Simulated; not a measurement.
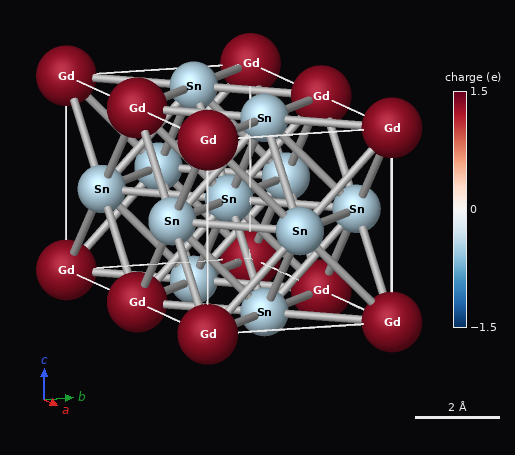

A ball-and-stick picture of a crystal structure, seen slightly off an axis. Lines trace the edges of the simulation cell. The atoms of this GdSn₃ cell are coloured by their Bader charge.

Setup: unnamed code, DFT, PAW plane waves, PBE+U; plane waves up to 420 eV, a 2×4×4 k-point grid, cold smearing of 0.039 eV, U_eff = 4.03 eV on Gd f, collinear spins. The state is antiferromagnetic.

Q: Describe the charge distribution among the elements.

A: Most positive: Gd; most negative: Sn. Charges: about Gd +1.3 e; Sn -0.4 e.

What is drawn is a structure as deposited in the Crystallography Open Database, scaled to 104.7 % of the listed volume; it hasn't been relaxed. It was run through an electronic-structure code as a DFT input.

The run behind this (8 atoms in its input) took 85 s on one thread (processor not recorded). The program was a development build.
